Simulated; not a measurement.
# ScAl$_{7}$Ga$_{8}$P$_{16}$ (cell with a defect): what the fields show

```yaml
crystal:
  lattice:
    - [0.00000, -7.79215, 5.50200]
    - [0.00000, 7.79215, 5.50200]
    - [-7.79215, 0.00000, -5.50200]
  atoms:
    - { symbol: Sc, position: [0.49999, 0.24917, 0.24968] }
    - { symbol: Al, position: [0.24897, 0.50200, 0.24985] }
    - { symbol: Al, position: [0.75300, 0.99799, 0.24983] }
    - { symbol: Al, position: [0.00015, 0.74919, 0.24978] }
    - { symbol: Al, position: [0.75160, 0.50058, 0.75385] }
    - { symbol: Al, position: [0.00016, 0.24916, 0.74980] }
    - { symbol: Al, position: [0.50015, 0.74915, 0.74978] }
    - { symbol: Al, position: [0.24755, 0.99651, 0.74576] }
    - { symbol: Ga, position: [0.50005, 0.99712, 0.50250] }
    - { symbol: Ga, position: [0.24805, 0.24905, 0.50250] }
    - { symbol: Ga, position: [0.75246, 0.75410, 0.50187] }
    - { symbol: Ga, position: [0.00501, 0.50140, 0.50183] }
    - { symbol: Ga, position: [0.75306, 0.24938, 0.99785] }
    - { symbol: Ga, position: [0.99533, 0.99644, 0.99717] }
    - { symbol: Ga, position: [0.50036, 0.50207, 0.99780] }
    - { symbol: Ga, position: [0.24742, 0.74438, 0.99717] }
    - { symbol: P, position: [0.23598, 0.98502, 0.98525] }
    - { symbol: P, position: [0.00258, 0.24984, 0.99911] }
    - { symbol: P, position: [0.50082, 0.75162, 0.99911] }
    - { symbol: P, position: [0.75166, 0.50066, 0.00213] }
    - { symbol: P, position: [0.50059, 0.24962, 0.51423] }
    - { symbol: P, position: [0.75148, 0.00230, 0.50052] }
    - { symbol: P, position: [0.25324, 0.50049, 0.50053] }
    - { symbol: P, position: [0.99936, 0.74835, 0.49745] }
    - { symbol: P, position: [0.76417, 0.24894, 0.24985] }
    - { symbol: P, position: [0.49996, 0.51340, 0.24984] }
    - { symbol: P, position: [0.00109, 0.99774, 0.24984] }
    - { symbol: P, position: [0.24874, 0.75013, 0.24983] }
    - { symbol: P, position: [0.99791, 0.49609, 0.74804] }
    - { symbol: P, position: [0.24888, 0.24866, 0.75161] }
    - { symbol: P, position: [0.74710, 0.74689, 0.74804] }
    - { symbol: P, position: [0.49971, 0.99790, 0.75162] }
```

Computed with DFT PBE, scalar-relativistic, plane waves, PAW.

In a PAW calculation such maps are meaningful between the atoms, not at the nuclei.

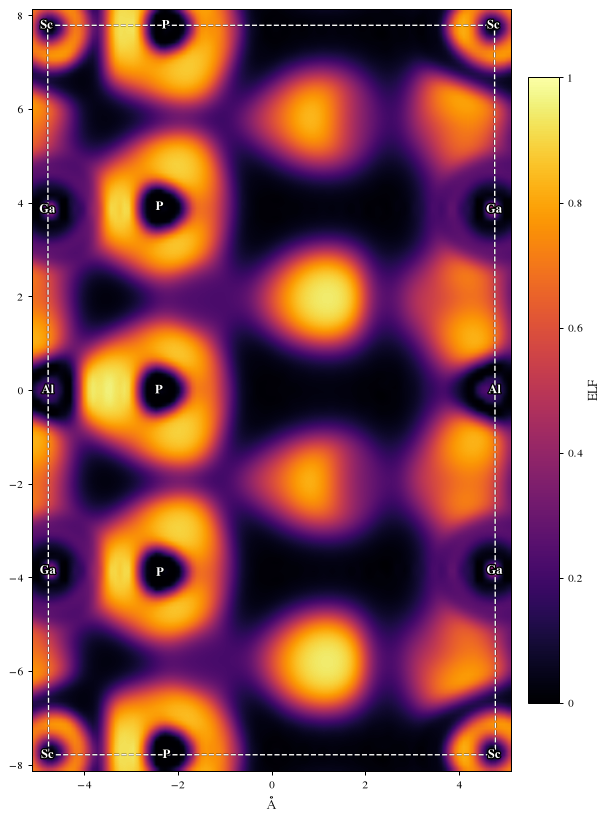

Figure 1. ELF on the (101) plane of the calculation cell.

Question: What do the fields say about this system?

Answer: The section cuts through Sc, Al, Ga and P sites. Al–P (2.37 Å): the ELF peaks at about 0.95 between the atoms: a shared electron pair. Ga–P (2.39 Å): the ELF peaks at about 0.90 in the valence shell of P, 0.7 Å from its nucleus, and is about 0.75 at the midpoint. Sc–P (2.52 Å): the ELF peaks at about 0.95 in the valence shell of P, 0.8 Å from its nucleus, and is about 0.65 at the midpoint. The features right at Sc lie inside the PAW spheres, where the map follows smoothed inner orbitals and isn't to be read closely.

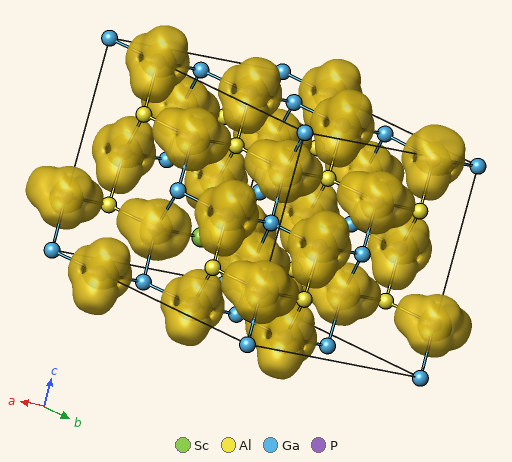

Figure 2. Isosurface of the electron localisation function at 0.7 (yellow), seen at an oblique angle. Only the valence region is drawn (cores and ρ < 0.01 e/Å³ removed). Sticks mark near contacts.

Question: Identify the bonds, lone pairs and shells in this picture.

Answer: The surface consists of 16 regions on P in which the atom's valence shell and bonds are merged, counted in one cell of 32 atoms. Any copies at cell faces, edges or corners count once. Along the contacts the grid gives the following. Al–P (2.36 Å): the ELF peaks at about 0.95 between the atoms: localised, covalent bonding. Ga–P (2.37 Å): the ELF peaks at about 0.90 in the valence shell of P, 0.7 Å from its nucleus, and is about 0.75 at the midpoint.

Question: Does the calculation make it a metal, or give it a gap?

Answer: It is gapped, with a Kohn–Sham gap of 2.1 eV at the computed k-points (the band edges may lie off the mesh, which would make the gap smaller).

Timing: the PBE relaxation behind this (32 atoms in its input) took 57 s of wall time on 4 threads of Intel Xeon Platinum 8488C (Sapphire Rapids), with a peak memory of 2 GiB. Command: `dft run input.yaml --threads 4 --pin off --max-ram 10240MiB --backend cpu --events-out ev --progress --plain --runs-dir out`. The host was shared, and the program was a development build.
